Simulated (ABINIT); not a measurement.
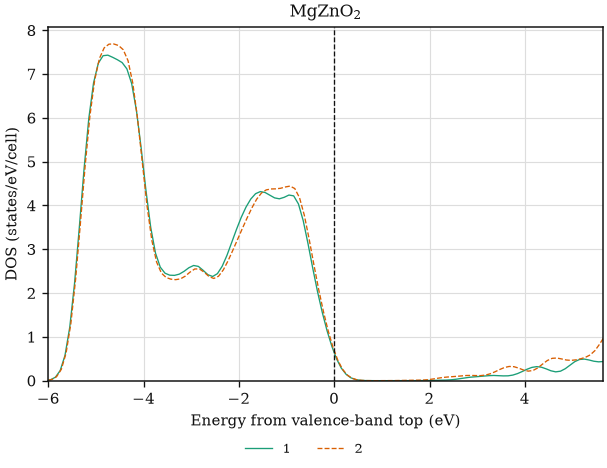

Total densities of states of MgZnO2, space group P3m1 (No. 156), 4 atoms in the cell (a = 3.306 Å, c = 5.209 Å (hexagonal axes)), by two methods on the same cell. The DOS curves are built from the levels of the k mesh with Gaussians 0.55 eV wide, which also blur the band edges; ripples of that width can come from the mesh. Each is counted from its own valence-band top.

Which curve is which? The methods: r2SCAN, LDA.

Answer. 1 is r2SCAN; 2 is LDA. r2SCAN gives a gap of 2.19 eV and LDA gives a gap of 1.64 eV.

Settings. r2SCAN: JTH PAW PBE v2.0, no spin polarisation, no spin-orbit coupling, 9×9×5 k mesh, 762 eV cutoff, Fermi-Dirac smearing of 0.05 eV (ABINIT). LDA: JTH PAW LDA v2.0, no spin polarisation, no spin-orbit coupling, 9×9×5 k mesh, 626 eV cutoff, Fermi-Dirac smearing of 0.05 eV (ABINIT 10.8.3 (patched build)).

Gaps are the smallest over all k points computed. The cell is at −10 GPa in LDA and −5 GPa in r2SCAN. LDA, GGA and most meta-GGA functionals understate gaps. The cell comes from a database of computed structures, and whether it is the stable form of this composition wasn't checked. r2SCAN: the PAW data sets were made with another functional.

Wall times with 4 atoms in the input: LDA band structure, 5.2 min; r2SCAN band structure, 18 min. They ran on one thread of Arm Neoverse V1. Launch command: `abinit run.abi > log 2>&1`. This isn't a like-for-like benchmark. The hosts were shared with other jobs.
